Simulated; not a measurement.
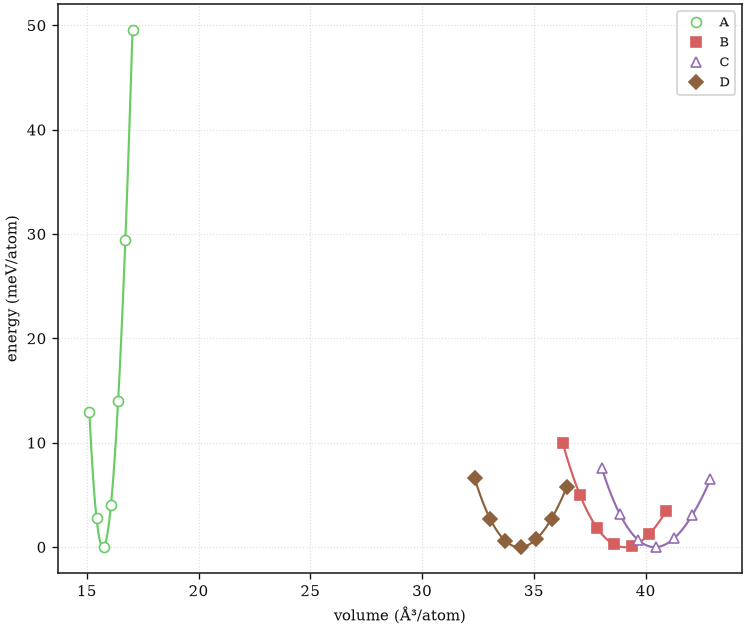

The picture above shows the energy against volume, with one curve for each compound, for CsAu, CsBr, RbAu and TiPd (all in space group Pm-3m (No. 221)). The labels are replaced by letters.

How it was computed, with an electronic-structure code: all-electron LAPW DFT, no spin polarisation; energies at scaled volumes of the given cell, shape and fractions fixed, counted from the fit's minimum, third-order Birch-Murnaghan fit. Level: r2SCAN.

- occupations: Fermi–Dirac
- smearing width: 0.05 eV
- potentials: all electron LAPW, scalar relativistic

**Which letter stands for which compound?**

A: TiPd; B: CsAu; C: CsBr; D: RbAu.

Caveats: spin-orbit coupling left out, heavy elements (CsAu, RbAu).

Timing: 4 timed runs behind this (r2SCAN equation of state) took 41 s to 1.8 min of wall time each, on one thread of various Arm Neoverse and Intel Xeon processors. Shared hosts; development build.
